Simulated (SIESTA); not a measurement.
## HfN: 7 runs along one coordinate

System: HfN (Fm-3m, 2 atoms in the cell).
Method: Kohn-Sham DFT of a periodic cell, PBEsol, PseudoDojo 0.4 standard, converted to PSML, no spin polarisation (SIESTA 5.4.2).

The 7 runs differ only in the geometry, by an even scaling of the cell at fixed fractional positions. The structure derives from an entry of the Crystallography Open Database.

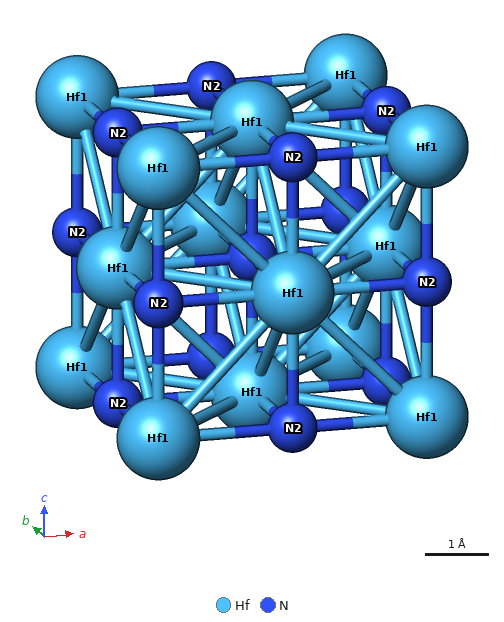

Figure 1. The structure of run 4 (ball-and-stick view of the cell 4 times as large as that of the calculation, set on its symmetry axes, seen slightly off an axis; atoms are numbered from 1 in the order of the input). An atom can appear more than once, as a periodic image.

**Input of run 4**
```
SystemName                      HfN
SystemLabel                     HfN
NumberOfSpecies                 2
NumberOfAtoms                   2
%block ChemicalSpeciesLabel
  1  72 Hf
  2   7 N
%endblock ChemicalSpeciesLabel

LatticeConstant                 1.0 Ang
%block LatticeVectors
     0.0000000000     2.2560000000     2.2560000000
     2.2560000000     0.0000000000     2.2560000000
     2.2560000000     2.2560000000     0.0000000000
%endblock LatticeVectors
AtomicCoordinatesFormat         Fractional
%block AtomicCoordinatesAndAtomicSpecies
     0.0000000000     0.0000000000     0.0000000000  1  Hf
     0.5000000000     0.5000000000     0.5000000000  2  N
%endblock AtomicCoordinatesAndAtomicSpecies

%block kgrid.MonkhorstPack
   10   0   0  0.0
    0  10   0  0.0
    0   0  10  0.0
%endblock kgrid.MonkhorstPack
XC.Functional                   GGA
XC.Authors                      PBEsol
PAO.BasisSize                   DZP
PAO.EnergyShift                 0.003 Ry
Mesh.Cutoff                     800 Ry
OccupationFunction              FD
ElectronicTemperature           0.05 eV
MaxSCFIterations                120
SCF.MustConverge                false
SCF.Mixer.Method                Pulay
SCF.Mixer.Weight                0.25
SCF.Mixer.History               8
SCF.DM.Tolerance                5.0e-05
SCF.H.Tolerance                 1.0e-03 eV
WriteForces                     true
Charge.Mulliken                 end
%block PAO.Basis
  Hf 5
  n=5 0 2
    3.241 0.000
  n=6 0 2
    8.114 0.000
  n=5 1 2
    3.929 0.000
  n=6 1 1
    8.114
  n=5 2 2
    7.842 0.000
%endblock PAO.Basis
```

Command:
```bash
siesta < HfN.fdf > HfN.out 2>&1
```

Run 6 differs from it as follows:
```diff
-     0.0000000000     2.2560000000     2.2560000000
-     2.2560000000     0.0000000000     2.2560000000
-     2.2560000000     2.2560000000     0.0000000000
+     0.0000000000     2.2856876150     2.2856876150
+     2.2856876150     0.0000000000     2.2856876150
+     2.2856876150     2.2856876150     0.0000000000
```

**Results, with one run withheld**

```csv
run,volume per atom (Å³),"free energy per atom, from the lowest run given (meV)",pressure (GPa)
1,10.793,47.94,22.18
2,11.023,21.90,14.46
3,11.252,6.27,7.54
4,11.482,0.00,1.30
5,11.712,2.38,−4.40
6,11.941,?,?
7,12.171,28.95,−13.68
```

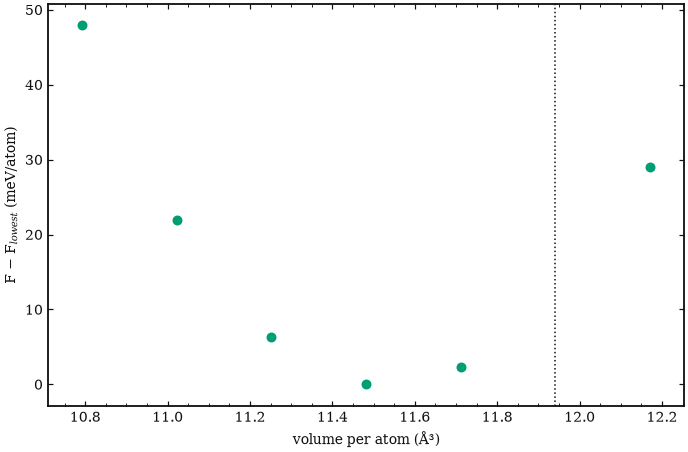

Figure 2. Free energy per atom of the runs given; the dotted line marks run 6.

Estimate the energy of run 6 from the others.

A cubic polynomial in V^(−2/3) (the Birch–Murnaghan form), fitted to the 6 runs given, misses them by at most 0.06 meV per atom. With x = V^(−2/3) − 0.19753 Å⁻², it reads F = 1.4635 + 1981.3 x + 6.1305e+05 x² + 4.1427e+05 x³ (meV per atom). At run 6 it gives 12.18 meV per atom, and the run itself gives 12.32. The slope of the fit gives a pressure −dF/dV of −9.37 GPa there, and the run prints −9.35 GPa. The fit has its minimum at 11.532 Å³ per atom, where V d²F/dV² gives 290 GPa: the bulk modulus at this level, since symmetry fixes the shape and the positions.

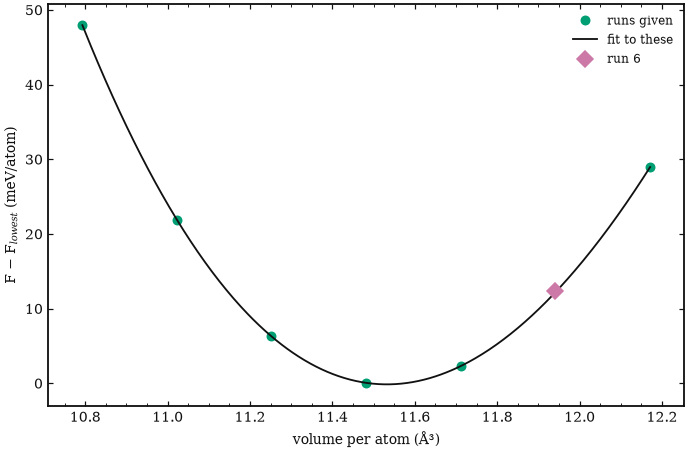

Figure 3. The fit and the withheld run.

**Some lines of the output (run 6)**
```
[...]
outcell: Cell volume (Ang**3)        :     23.8825
stepf: Fermi-Dirac step function
siesta: Etot    =     -1814.218590
siesta: FreeEng =     -1814.221800
        iscf     Eharris(eV)        E_KS(eV)     FreeEng(eV)     dDmax    Ef(eV) dHmax(eV)
siesta: E_KS(eV) =            -1818.7433
siesta: E_KS - E_eggbox =     -1818.7433
siesta: Etot    =     -1818.743257
siesta: FreeEng =     -1818.749319
siesta:         Fermi =      -4.157820
siesta: Cell volume =         23.882546 Ang**3
    Orbital volume contribution        =           1.929689 eV
```

Notes: Points of doubt noted for this run: mulliken charges mean little with such far-reaching orbitals. Spin–orbit coupling is left out, which matters for Hf. The cell holds an odd number of electrons but the run has no spin polarisation. With a small basis of atomic orbitals these values can differ much from converged plane-wave results.

Time and hardware: 7 timed runs behind this (PBEsol single point; inputs of 2 atoms) took 1.9 to 2.7 min of wall time each (median 2.3 min), on one thread of AMD EPYC 7R43 (Zen 3). Launch command of the longest: `siesta HfN.fdf > HfN.out 2>&1`. The hosts were shared with other jobs.
